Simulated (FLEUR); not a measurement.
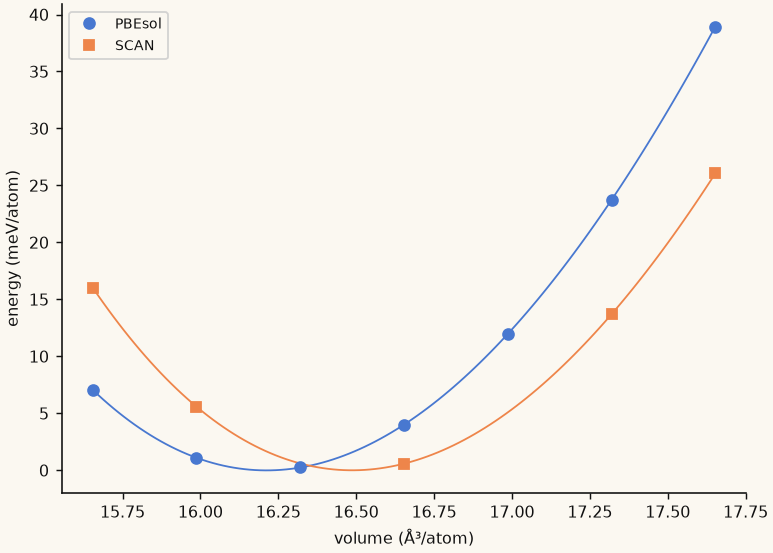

The picture above shows the energy against volume, with one curve for each functional, for TiAl (space group P-6m2).

Calculation (FLEUR MaX-R8.1 (later development tree)): all-electron LAPW DFT, no spin polarisation; energies at scaled volumes of the given cell, shape and fractions fixed, counted from the fit's minimum, third-order Birch-Murnaghan fit. All runs: no spin polarisation.

```csv
setting,value
k mesh,11×11×6
occupations,Fermi–Dirac
smearing width,0.05 eV
potentials,all electron
```

Order the curves by fitted equilibrium volume, smallest first.

PBEsol 16.212, SCAN 16.487 Å³/atom.

Limits of the calculation: the atomic fractions, and in a volume scan the shape, are frozen while scaling, which makes layered, chain and framework solids too stiff.

The computed values:

PBEsol:
```json
{"volume (Å³/atom)": "15.65", "energy (meV/atom)": "7.07"}
{"volume (Å³/atom)": "15.99", "energy (meV/atom)": "1.11"}
{"volume (Å³/atom)": "16.32", "energy (meV/atom)": "0.25"}
{"volume (Å³/atom)": "16.65", "energy (meV/atom)": "4.01"}
{"volume (Å³/atom)": "16.99", "energy (meV/atom)": "11.96"}
{"volume (Å³/atom)": "17.32", "energy (meV/atom)": "23.72"}
{"volume (Å³/atom)": "17.65", "energy (meV/atom)": "38.92"}
```

SCAN:
```json
{"volume (Å³/atom)": "15.65", "energy (meV/atom)": "16.04"}
{"volume (Å³/atom)": "15.99", "energy (meV/atom)": "5.59"}
{"volume (Å³/atom)": "16.65", "energy (meV/atom)": "0.58"}
{"volume (Å³/atom)": "17.32", "energy (meV/atom)": "13.69"}
{"volume (Å³/atom)": "17.65", "energy (meV/atom)": "26.05"}
```
